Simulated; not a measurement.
A periodic structure is given below.

```
Mg Sb Sr
1.0
     4.73909    0.00000    0.00000
    -2.36955    4.10417    0.00000
     0.00000    0.00000    7.89512
Mg Sb Sr
2 2 1
Direct
  0.33333 0.66667 0.62860
  0.66667 0.33333 0.37140
  0.33333 0.66667 0.25710
  0.66667 0.33333 0.74290
  0.00000 0.00000 0.00000
```

Question: What crystal do these data define?

Answer: It has the composition SrMg$_{2}$Sb$_{2}$. The structure has P-3m1 (No. 164) symmetry and a primitive hexagonal lattice. Among the common structure types it is CaAl₂Si₂ type. Counting shared atoms by their share gives 1 Sr, 2 Mg, 2 Sb, or 5 atoms. About every Mg there are four Sb in a tetrahedral arrangement at 2.88 to 2.93 Å. Sb is linked to four Mg and three Sr (2.88 to 2.93 Å to Mg, 3.41 Å to Sr). About every Sr there are six Sb in an octahedral arrangement at 3.41 Å. With all bonds counted the structure is a three-dimensional framework. Leaving out the bonds to Sr, what remains is MgSb layers parallel to (001).

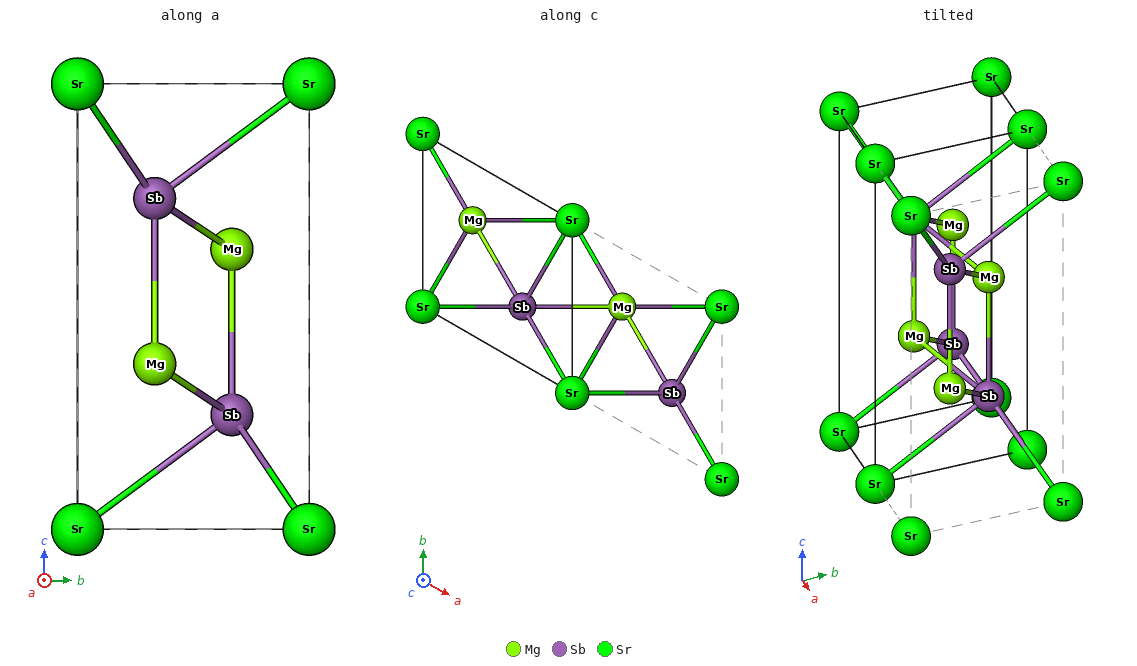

Drawn in the ball-and-stick manner and seen along the a axis, along the c axis and slightly off an axis. The conventional unit cell (solid box) is repeated to 2×1×1 cells.

The model is a structure as deposited in the Crystallography Open Database, scaled to 102.5 % of the listed volume; its atoms and cell weren't optimised. A calculation with the program used it as input.

Time and hardware: the run behind this (5 atoms in its input) took 26 s of wall time on 2 threads (processor not recorded). The program was a development build.
